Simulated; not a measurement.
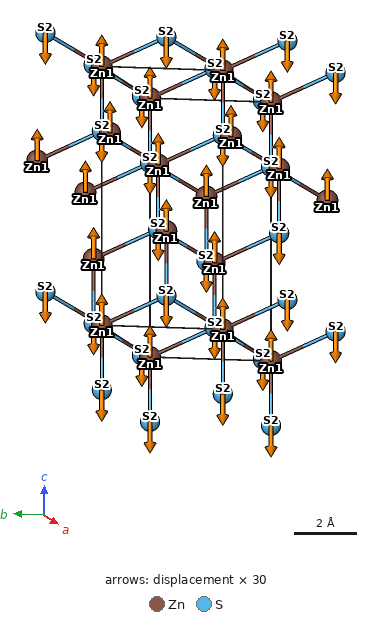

This is a relaxation of a crystal of ZnS (set up in R3m). The starting structure is drawn; orange arrows show the displacements (the part carried along by the change of the cell is left out), 30 times their true length.

Style: ball-and-stick. Shown: the conventional cell (3 times the calculation's cell), from a free direction. Lengths and directions refer to the drawn axes.

Case: film's bulk on the substrate's plane, third vector and atoms relaxed.

Theory: DFT PBEsol, scalar-relativistic, plane waves, PAW.

Input file:
```yaml
crystal:
  lattice:
    - [3.9638473225, 0.0, 0.0]
    - [-1.9819236613, 3.432792478, 0.0]
    - [1.9819236613, -1.1442641593, 2.9283484302]
  atoms:
    - { symbol: Zn, position: [0.0, 0.0, 0.0] }
    - { symbol: S, position: [0.75, 0.25, 0.75] }
basis:
  ecutwfc: 420
kpoints:
  mp_grid: { grid: [9, 9, 9] }
hamiltonian:
  xc: pbesol
scf:
  occupations: { method: gaussian, width: 0.02 }
output:
  forces: true
  stress: true
  eigenvalues: true
relax:
  adjacent_minimum: "off"
  f_tol: 0.01
  max_steps: 50
  cell: { fix: [a, b, gamma], stress_tol: 0.1 }
```

Question: What happened in the run?

Answer: After 3 accepted moves (4 points after the start) the energy has fallen by 26.6 meV per atom. The largest force component goes from 0.87 to 0.0014 eV/Å. Pressure: −1.35 GPa at the start and −4.30 GPa at the end. The SCF was repeated once at an unchanged geometry on a basis and grid sized afresh for the cell, which shifted the energy by 0.2 meV per atom at most. The largest moves relative to the cell, 0.036 Å, are those of Zn1 and S2. Zn1 goes along +c. Largest moves by element: Zn 0.036 Å, S 0.036 Å. The drawn cell changes as follows: a = b unchanged at 3.964 Å, c 8.785 → 9.020 Å (+2.7 %); the volume changes by +2.7 %. Among the contacts that change: Zn1–S2 2.196 → 2.328 Å, Zn1–S2 (another image) 2.403 → 2.387 Å. The space group stays R3m (No. 160). The run took roughly 50 core-seconds on a shared host.
